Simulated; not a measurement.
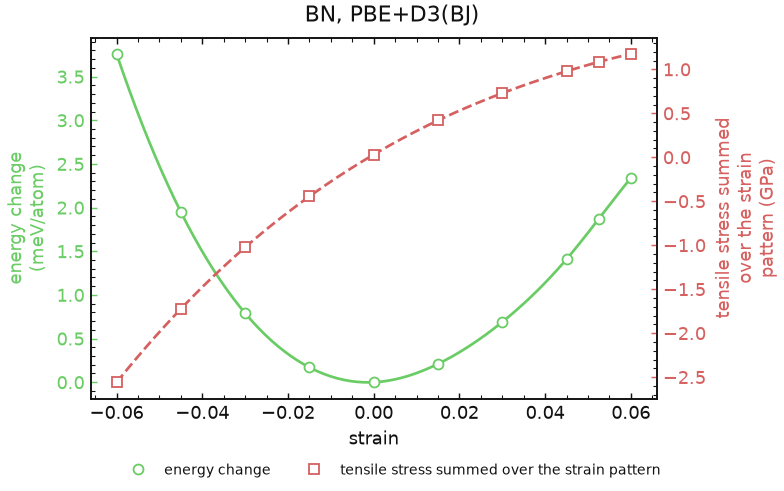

Method: homogeneous strain of a crystal along one Voigt pattern with engineering shear, fractional coordinates fixed, by plane-wave density functional theory with PAW datasets, free energies less that of the undisturbed cell; scalar-relativistic. Level: PBE with D3(BJ), no spin polarisation.

wave cutoff 420 eV; k mesh 12×12×12; occupations Gaussian; smearing width 0.05 eV; k shift (0, 0, 0) (mesh steps); start relaxed; strain pattern (0, 1, 0, 0, 0, 0) (xx yy zz yz xz xy with engineering shear).

Structure:
```xyz
2
Lattice="0.0000 3.3395 2.1688 1.2538 0.0000 2.1688 1.2538 3.3395 0.0000" Properties=species:S:1:pos:R:3 pbc="T T T"
B     1.2538    3.3395    0.0005
N     1.2538    3.3395    2.8915
```

Caption: Energy change and tensile stress summed over the strain pattern against strain for BN, space group Fmm2 (No. 42).

The energy change is 3.76 meV/atom at strain −0.0600 and 2.34 meV/atom at 0.0600; the lowest computed point is at strain 0.0000 (0.00 meV/atom), in a single well. The tensile stress summed over the strain pattern rises from −2.560 GPa at strain −0.0600 to 1.175 GPa at 0.0600, and changes sign near −0.001. The slope of stress against strain at the start, which at zero pressure is the clamped-ion constant C22, is 28.6 GPa. The tensile stress at start is 0.031 GPa.

Timing: 10 of the runs behind this (PBE+D3(BJ) single point; inputs of 2 atoms) took 4 to 7.1 s of wall time each (median 5.4 s), on one thread of Intel Xeon Platinum 8259CL (Skylake/Cascade Lake). Launch command: `dft run input.yaml --threads 1 --pin off --max-ram 2560MiB --backend cpu --events-out ev --progress --plain --runs-dir out`. The hosts were shared, so the times are rough. The program was a development build.
